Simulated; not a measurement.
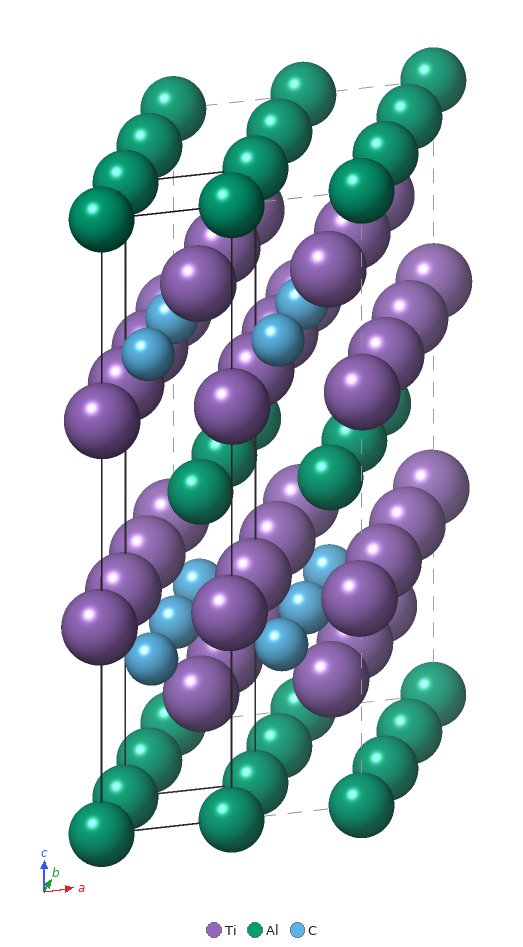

Crystal structure, spheres-only style, seen slightly off an axis. Solid lines give the unit cell, repeated here 2×3×1 times.

What structure is drawn here?

- The material is Ti$_{2}$AlC.
- No point symmetry survives, so the space group is P1.
- Cell content 4 Ti, 2 Al, 2 C; Z = 2.

It goes back to a structure listed in the Materials Project. The cell was then strained or its atoms displaced on purpose. It went into a calculation with the program.

At this level of theory the cell isn't at rest (compressed, at 9 GPa and force components up to 1.4 eV/Å), so its distances can differ from those at equilibrium, the more so the softer the solid.

The PBE single point behind this (8 atoms in its input) took 2.1 s on 2 threads of Intel Xeon at 2.7 GHz, with a peak memory of 0.38 GiB. The host was shared, so the time is rough. The program was a development build.
